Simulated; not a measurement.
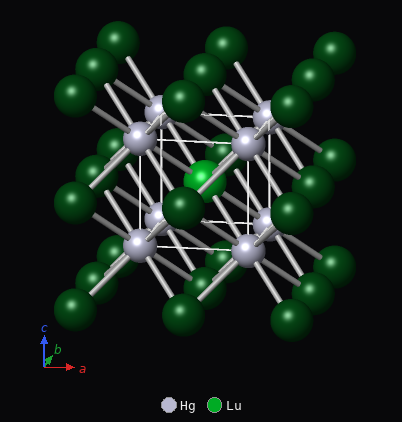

The figure gives a ball-and-stick picture of the atoms, viewed slightly off an axis. The outline marks the conventional unit cell. Bonded atoms from the next cells complete the picture, in fainter colours. Cell: a = 3.61 Å, b = 3.61 Å, c = 3.61 Å, α = 90.00°, β = 90.00°, γ = 90.00°.

What is drawn is a structure as deposited in the Crystallography Open Database, scaled to 100.6 % of the listed volume; it hasn't been relaxed. It was run through an electronic-structure code as a DFT input.

In words:

The structure is one of LuHg. Space group: Pm-3m (No. 221). Lattice: primitive cubic. Type of structure: caesium chloride (CsCl, B2) type. The cell has 2 atoms, namely 1 Lu, 1 Hg. Each Hg atom is coordinated by eight Lu in a cubic arrangement at about 3.1 Å. Each Lu has eight Hg in a cubic arrangement at about 3.1 Å. The bonds build a three-dimensional framework.

Results below were computed with DFT, PAW plane waves, r2SCAN, spin-orbit; the settings were plane waves up to 500 eV, a 9×9×9 sampling of the Brillouin zone, Fermi-Dirac smearing of 0.1 eV, no moments seeded, so the run stays non-magnetic, spinor wavefunctions.

Is the electronic structure metallic or gapped?

No gap: in this calculation bands cross the Fermi level.

State the Bader charges by element.

Lu +1.61 e; Hg -1.61 e.

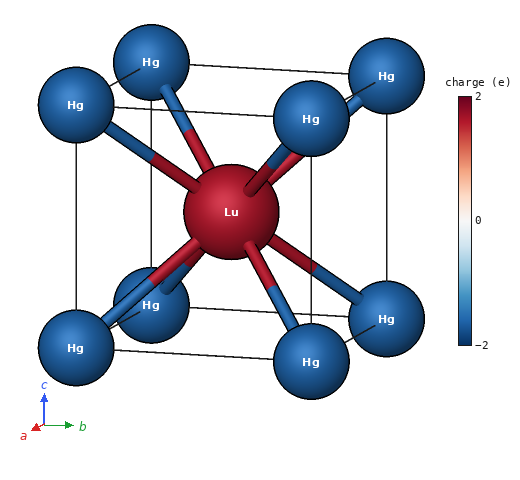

The atoms coloured by those charges. The run's cell of 2 atoms is drawn.

Has the structure come to rest?

No. All forces vanish to within 0.01 eV/Å. The pressure is -0.7 GPa, so the cell would contract.

Timing: the run behind this (2 atoms in its input) took 50 s of wall time on 2 threads (processor not recorded). The program was a development build.
